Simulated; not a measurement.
**Band-structure calculation of Ti₃O₅ (part 2 of 2)**

The same run, continued: Ti₃O₅ (C2/m, 16 atoms in the cell); DFT PBEsol, scalar-relativistic, plane waves, PAW, no spin polarisation; cutoff 420 eV, 10×10×4 k-mesh, Gaussian smearing of 0.1 eV. The structure derives from an entry of the Crystallography Open Database.

### Output, continued
```
  k-point 116: bands = ["-46.2279", "-46.2257", "-46.0996", "-46.0668", "-46.0156", "-45.9868", "-22.8274", "-22.8025", "-22.7646", "-22.7480", "-22.7350", "-22.6684", "-22.6021", "-22.5785", "-22.5676", "-22.5195", "-22.4965", "-22.4882", "-22.4647", "-22.4184", "-22.3642", "-22.3480", "-22.2260", "-22.2145", "-8.4069", "-8.1782", "-7.9946", "-7.9004", "-7.7940", "-7.7688", "-7.3047", "-7.2647", "-7.0526", "-6.9990", "4.4404", "4.5580", "4.9139", "4.9921", "5.0210", "5.2412", "5.2973", "5.3988", "5.4417", "5.7929", "5.9586", "6.1531", "6.2389", "6.4315", "6.4666", "6.6765", "6.7384", "6.9386", "6.9750", "7.1753", "7.4425", "7.4614", "7.5572", "7.5994", "7.7164", "8.0375", "8.1229", "8.1534", "8.2827", "8.7860", "11.2800", "11.6830", "11.7770", "11.9097", "11.9862", "12.1674", "12.9053", "12.9222", "12.9979", "13.2035", "13.3929", "13.5647", "13.5797", "13.6283", "13.6444", "13.6532", "13.8308", "13.9239", "14.4409", "14.4600", "14.4631", "14.7225", "14.8794", "15.0374", "15.0844", "15.2586", "15.3835", "15.4246", "16.4299", "16.4607", "18.5682", "18.9959", "19.2185", "19.7542", "20.8052", "22.1310", "22.3607", "22.6781", "23.8533", "24.4191", "24.4770", "24.6951"]
--- Löwdin populations: 16 sites ---
  site symbol       q [e]
     0     Ti     10.8368
     1     Ti     10.8368
     2     Ti     10.8329
     3     Ti     10.8329
     4     Ti     10.9116
     5     Ti     10.9116
     6      O      6.6352
     7      O      6.6352
     8      O      6.5691
     9      O      6.5691
    10      O      6.6591
    11      O      6.6591
    12      O      6.6473
    13      O      6.6473
    14      O      6.6766
    15      O      6.6766
  spilling = 0.003506 (of n_electrons = 132.000000)
```

### File populations.tsv
```
# site	symbol	l	j	q
# orbitals = lowdin
# n_electrons = 132.000000
# spilling = 0.003506
0	Ti	0_3S	-	1.921634
0	Ti	0_4S	-	0.441349
0	Ti	1_3P	-	5.987369
0	Ti	2_3D	-	2.486405
1	Ti	0_3S	-	1.921634
1	Ti	0_4S	-	0.441349
1	Ti	1_3P	-	5.987369
1	Ti	2_3D	-	2.486405
2	Ti	0_3S	-	1.920031
2	Ti	0_4S	-	0.447142
2	Ti	1_3P	-	5.986862
2	Ti	2_3D	-	2.478846
3	Ti	0_3S	-	1.920031
3	Ti	0_4S	-	0.447142
3	Ti	1_3P	-	5.986862
3	Ti	2_3D	-	2.478846
4	Ti	0_3S	-	1.917449
4	Ti	0_4S	-	0.447477
4	Ti	1_3P	-	5.988017
4	Ti	2_3D	-	2.558677
5	Ti	0_3S	-	1.917449
5	Ti	0_4S	-	0.447477
5	Ti	1_3P	-	5.988017
5	Ti	2_3D	-	2.558677
6	O	0_2S	-	1.728300
6	O	1_2P	-	4.906943
7	O	0_2S	-	1.728300
7	O	1_2P	-	4.906943
8	O	0_2S	-	1.735752
8	O	1_2P	-	4.833387
9	O	0_2S	-	1.735752
9	O	1_2P	-	4.833387
10	O	0_2S	-	1.733172
10	O	1_2P	-	4.925909
11	O	0_2S	-	1.733172
11	O	1_2P	-	4.925909
12	O	0_2S	-	1.752616
12	O	1_2P	-	4.894635
13	O	0_2S	-	1.752616
13	O	1_2P	-	4.894635
14	O	0_2S	-	1.738861
14	O	1_2P	-	4.937758
15	O	0_2S	-	1.738861
15	O	1_2P	-	4.937758
```

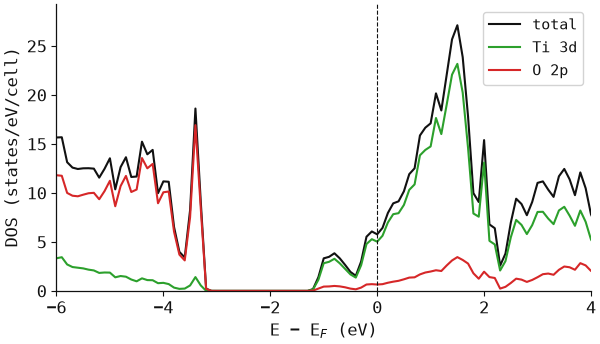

Fig. 1: Density of states (projected on Löwdin-orthogonalised atomic shells), with energies from the Fermi level. There are states at the Fermi level: a metal at this level of theory.

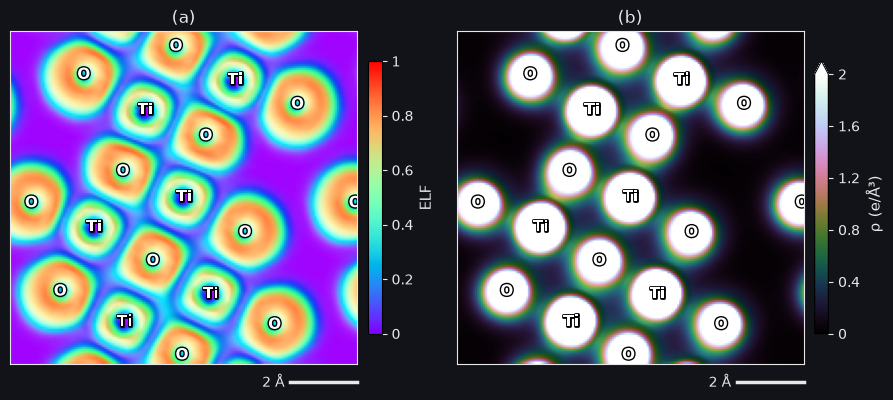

Fig. 2: (a) ELF; (b) valence charge density (pseudo) on the (010) plane of the conventional cell. Ti–O (1.88 Å): ρ at the midpoint is about 0.85 e/Å³; the ELF is about 0.20 at the midpoint (a polar contact without a shared pair, in a metal). Ti–Ti (2.69 Å): the density is about 0.28 e/Å³ at the midpoint; the ELF is about 0.25 at the midpoint (no shared electron pair). Ti–O (1.94 Å): ρ at the midpoint is about 0.72 e/Å³; the ELF is about 0.20 at the midpoint (no shared pair; the contact is polar). Ti–O (1.98 Å): the density is about 0.64 e/Å³ at the midpoint; the ELF is about 0.15 at the midpoint; a polar contact without a shared pair, in a metal. Ti–O (2.02 Å): ρ is about 0.57 e/Å³ halfway; the ELF is about 0.15 at the midpoint; no shared pair; the contact is polar. Away from the nuclei the density in this plane falls to 0.01 e/Å³ at its lowest. The strong features right at Ti lie inside the PAW spheres (semicore, d or f shells) and say nothing about bonding. In a PAW calculation such maps are meaningful between the atoms, not at the nuclei.

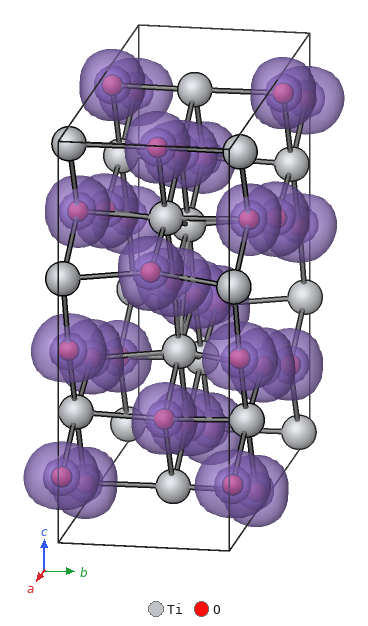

Fig. 3: Isosurface of the electron localisation function at 0.75 (purple), seen at an oblique angle. Only the valence region is drawn (cores and ρ < 0.01 e/Å³ removed). Sticks mark near contacts. The outline is the cell set on symmetry axes. Along the contacts the grid gives the following. Ti–O (1.88 Å): the ELF is about 0.20 at the midpoint; no shared pair; the contact is polar. Ti–Ti (2.69 Å): the ELF is about 0.25 at the midpoint (no shared electron pair).

This output came from the following input.

### The input
```yaml
crystal:
  lattice:
    - [4.8119196188, -1.9249912362, 0.0345598285]
    - [4.8119196188, 1.9249912362, 0.0345598285]
    - [-0.24523718, 0.0, 9.1739732489]
  atoms:
    - { symbol: Ti, position: [0.0568657564, 0.0568657564, 0.3588689326] }
    - { symbol: Ti, position: [0.9431342436, 0.9431342436, 0.6411310674] }
    - { symbol: Ti, position: [0.7774389612, 0.7774389612, 0.2614948663] }
    - { symbol: Ti, position: [0.2225610388, 0.2225610388, 0.7385051337] }
    - { symbol: Ti, position: [0.1339655502, 0.1339655502, 0.0446160036] }
    - { symbol: Ti, position: [0.8660344498, 0.8660344498, 0.9553839964] }
    - { symbol: O, position: [0.957896415, 0.957896415, 0.1526019424] }
    - { symbol: O, position: [0.042103585, 0.042103585, 0.8473980576] }
    - { symbol: O, position: [0.8709501901, 0.8709501901, 0.4427078797] }
    - { symbol: O, position: [0.1290498099, 0.1290498099, 0.5572921203] }
    - { symbol: O, position: [0.2442704437, 0.2442704437, 0.2444038344] }
    - { symbol: O, position: [0.7557295563, 0.7557295563, 0.7555961656] }
    - { symbol: O, position: [0.5861296073, 0.5861296073, 0.3401800136] }
    - { symbol: O, position: [0.4138703927, 0.4138703927, 0.6598199864] }
    - { symbol: O, position: [0.6700325382, 0.6700325382, 0.0538666931] }
    - { symbol: O, position: [0.3299674618, 0.3299674618, 0.9461333069] }
basis:
  ecutwfc: 420
kpoints:
  mp_grid: { grid: [10, 10, 4] }
  band_path:
    path:
      - [[0.0, 0.0, 0.0], [-0.29002251, 0.29002251, 0.0]]
      - [[-0.70997749, -0.29002251, 0.0], [-0.5, -0.5, 0.0], [0.0, 0.0, 0.0], [-0.5, -0.5, 0.5], [-0.7107977, -0.2892023, 0.5]]
      - [[-0.2892023, 0.2892023, 0.5], [0.0, 0.0, 0.5], [0.0, 0.0, 0.0]]
      - [[-0.5, 0.0, 0.5], [0.0, 0.0, 0.0], [-0.5, 0.0, 0.0]]
    npoints: 10
hamiltonian:
  xc: pbesol
scf:
  occupations: { method: gaussian, width: 0.1 }
  n_extra_bands: 40
output:
  forces: true
  stress: true
  eigenvalues: true
  populations: true
  dos: { projected: true, de: 0.02, nscf_kmesh: { grid: [15, 15, 6] } }
  bader: false
  write_density: true
  write_potential: true
  elf: true
  volumetric_format: npy
```

Launch command:
```bash
dft run input.yaml --threads 4 --pin off --max-ram 10240MiB --backend cpu --events-out ev --progress --plain --runs-dir out
```

### Key numbers

| quantity | value |
| --- | --- |
| outcome | converged |
| space group (tolerance 0.01 Å) | C2/m (12) |
| electrons treated | 132 |
| free energy | −20475.2404 eV |
| Fermi energy | 12.052 eV |
| gap on the k-point mesh | none (metallic) |
| pressure | −0.01 GPa |
| largest force (length of the vector) | 0.001 eV/Å |
| hardware | 4 threads of Intel Xeon (Granite Rapids), 32 GiB of memory available, shared host |
| wall time | 65 s (CPU time 4.3 min) |
| peak memory | 3.5 GiB |
